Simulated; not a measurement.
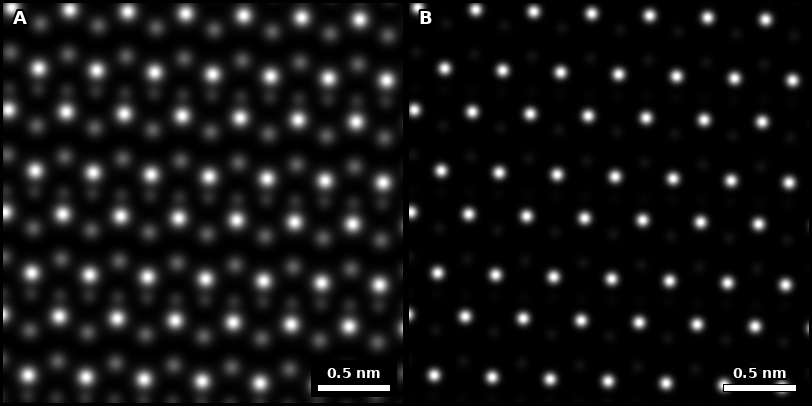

Two simulated images of the same area of PbClF (P4/nmm, No. 129) along [100], with a probe of 0.72 Å. One is incoherent Z contrast (Z^1.7 per atom), the other the projected potential of neutral atoms blurred by the probe (iDPC-like, thin sample). Brightness is counted from the darkest point of the image. Model: the end point of a relaxation with DFT, PBE-D3(BJ), plane waves, PAW.

Q: Which panel is which, and how can one tell?

B is the Z-contrast image and A the potential image. The columns of 1 F per repeat reach about 2 % of the brightest peak (1 Pb) in B but about 19 % in A, mainly since the potential grows much more slowly with atomic number. The Cl and F columns show clearly in A alone.

Cost: the PBE-D3(BJ) relaxation behind this (6 atoms in its input) needed 11 s of wall time on 2 threads of AMD EPYC 7R13 (Zen 3), with a peak memory of 0.59 GiB. The host was shared, and the program was a development build.
